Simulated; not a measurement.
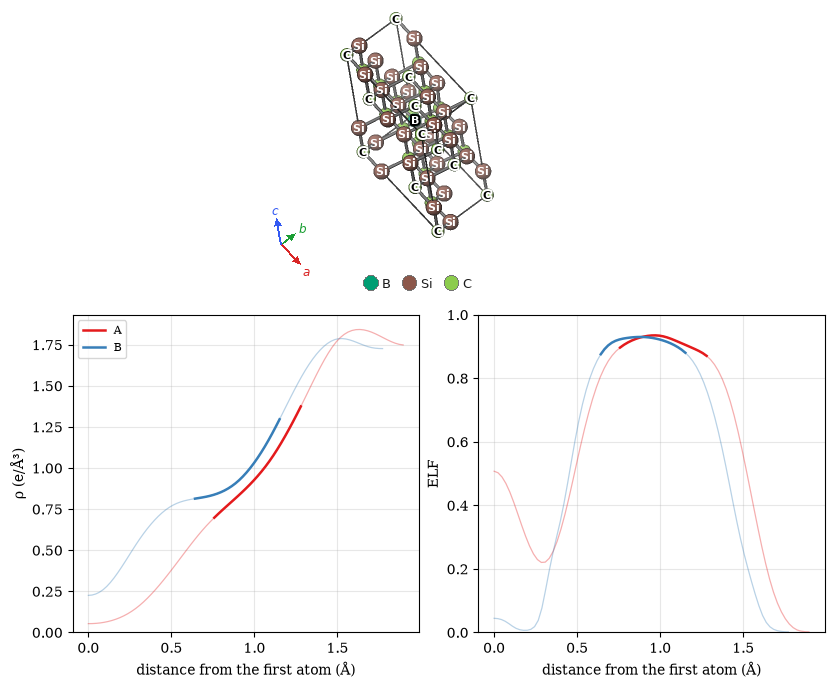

*Si15BC16 (cell with a defect). Valence electron density and electron localisation function along straight lines between neighbouring atoms. Thin, pale parts lie inside the atomic spheres. The structure is drawn too.*

Spin-polarised.

Theory: DFT PBE, scalar-relativistic, plane waves, PAW.

Core electrons are frozen (PAW), and the valence fields are smoothed inside the atomic spheres.

Input

```
crystal:
  lattice:
    - [-4.3797259396, -4.3797259396, 4.3797259396]
    - [4.3797259396, -4.3797259396, -4.3797259396]
    - [4.3797259396, 4.3797259396, 4.3797259396]
  atoms:
    - { symbol: B, position: [0.25, 0.75, 0.25], spin: 0.2 }
    - { symbol: Si, position: [0.0, 0.75, 0.5] }
    - { symbol: Si, position: [0.5, 0.5, 0.25] }
    - { symbol: Si, position: [0.25, 0.5, 0.5] }
    - { symbol: Si, position: [0.0, 0.5, 0.75] }
    - { symbol: Si, position: [0.75, 0.75, 0.75] }
    - { symbol: Si, position: [0.5, 0.75, 0.0] }
    - { symbol: Si, position: [0.0, 0.0, 0.25] }
    - { symbol: Si, position: [0.75, 0.25, 0.25] }
    - { symbol: Si, position: [0.5, 0.25, 0.5] }
    - { symbol: Si, position: [0.25, 0.25, 0.75] }
    - { symbol: Si, position: [0.0, 0.25, 0.0] }
    - { symbol: Si, position: [0.75, 0.5, 0.0] }
    - { symbol: Si, position: [0.75, 0.0, 0.5] }
    - { symbol: Si, position: [0.5, 0.0, 0.75] }
    - { symbol: Si, position: [0.25, 0.0, 0.0] }
    - { symbol: C, position: [0.25, 0.5, 0.25], spin: 0.2 }
    - { symbol: C, position: [0.0, 0.5, 0.5] }
    - { symbol: C, position: [0.5, 0.25, 0.25] }
    - { symbol: C, position: [0.25, 0.25, 0.5] }
    - { symbol: C, position: [0.0, 0.25, 0.75] }
    - { symbol: C, position: [0.75, 0.5, 0.75] }
    - { symbol: C, position: [0.5, 0.5, 0.0] }
    - { symbol: C, position: [1.0, 0.75, 0.25], spin: 0.2 }
    - { symbol: C, position: [0.75, 0.0, 0.25] }
    - { symbol: C, position: [0.5, 0.0, 0.5], spin: 0.2 }
    - { symbol: C, position: [0.25, 0.0, 0.75] }
    - { symbol: C, position: [0.0, 0.0, 0.0] }
    - { symbol: C, position: [0.75, 0.25, 0.0] }
    - { symbol: C, position: [0.75, 0.75, 0.5] }
    - { symbol: C, position: [0.5, 0.75, 0.75] }
    - { symbol: C, position: [0.25, 0.75, 0.0], spin: 0.2 }
  host:
    lattice:
      - [0.0, 2.1898629698, 2.1898629698]
      - [2.1898629698, 0.0, 2.1898629698]
      - [2.1898629698, 2.1898629698, 0.0]
    atoms:
      - { symbol: Si, position: [0.25, 0.25, 0.25] }
      - { symbol: C, position: [0.0, 0.0, 0.0] }
basis:
  ecutwfc: 420
  xc_grid: 2
kpoints:
  mp_grid: { grid: [2, 2, 2], shift: [0.5, 0.5, 0.5] }
hamiltonian:
  xc: pbe
scf:
  occupations: { method: gaussian, width: 0.02 }
  lower_state_search: "off"
output:
  forces: true
  stress: false
  eigenvalues: true
  populations: true
  charged_corrections:
    defect_position: [0.25, 0.75, 0.25]
    epsilon: [[10.3875, 0.0, 0.0], [0.0, 10.3875, 0.0], [0.0, 0.0, 10.3875]]
  write_density: true
  write_potential: true
  elf: true
  volumetric_format: npy
magnetization:
  spin_polarized: true
relax:
  adjacent_minimum: "off"
  f_tol: 0.03
  max_steps: 40
```

Command:

```sh
dft run input.yaml --threads 8 --pin off --max-ram 16384MiB --backend cpu --events-out ev --progress --plain --runs-dir out
```

The fields are those of the relaxed geometry.

> Which curve belongs to which contact (B–C and Si–C)? The first atom named is at distance zero.

Curve A: Si–C (1.90 Å): ρ is about 0.88 e/Å³ halfway; the ELF peaks at about 0.95 between the atoms. Curve B: B–C (1.77 Å): ρ at the midpoint is about 0.91 e/Å³; the ELF peaks at about 0.95 between the atoms.

The PBE relaxation behind this (32 atoms in its input) took 14 s of wall time on 8 threads of Arm Neoverse V1, with a peak memory of 0.83 GiB. The machine was shared with other jobs. The program was a development build.
